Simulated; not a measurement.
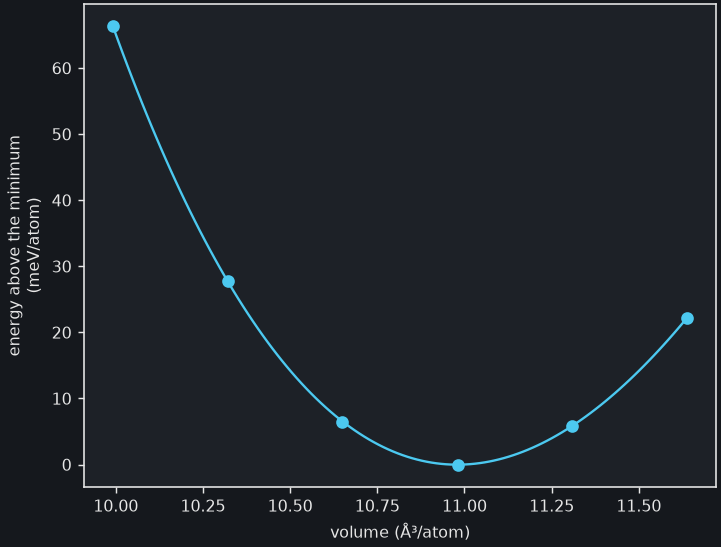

The figure shows the energy above the minimum against volume for AlNi₃, space group P6_3/mmc (No. 194).

Cell as given: a = 5.010 Å, b = 5.010 Å, c = 4.041 Å, α = 90.00°, β = 90.00°, γ = 120.00°; 8 atoms.

Method: third-order Birch-Murnaghan fit to density functional energies at scaled volumes of the given relaxed cell, shape and atoms relaxed at each volume (as far as symmetry leaves them free); energies count from the fitted minimum; plane waves with PAW datasets, Γ-centred k mesh. Level: r2SCAN, collinear spin.

- wave cutoff: 500 eV
- k mesh: 12×12×10
- occupations: Gaussian
- smearing width: 0.1 eV

### How stiff is the solid, and where is its volume at rest?

A third-order Birch–Murnaghan fit gives V0 = 10.98 Å³/atom, B0 = 201 GPa and B′ = 4.6.

### Is there a gap?

No, the levels on the k mesh show a metal at every point.

Limits of the calculation: state may not be the lowest.

Timing: 6 of the runs behind this (inputs of 8 atoms) took 4.5 to 9.6 min of wall time each (median 5 min), on 2 threads of Arm Neoverse V1 or virtual AMD Turin (Zen 5). The hosts were shared with other jobs. The program was a development build.
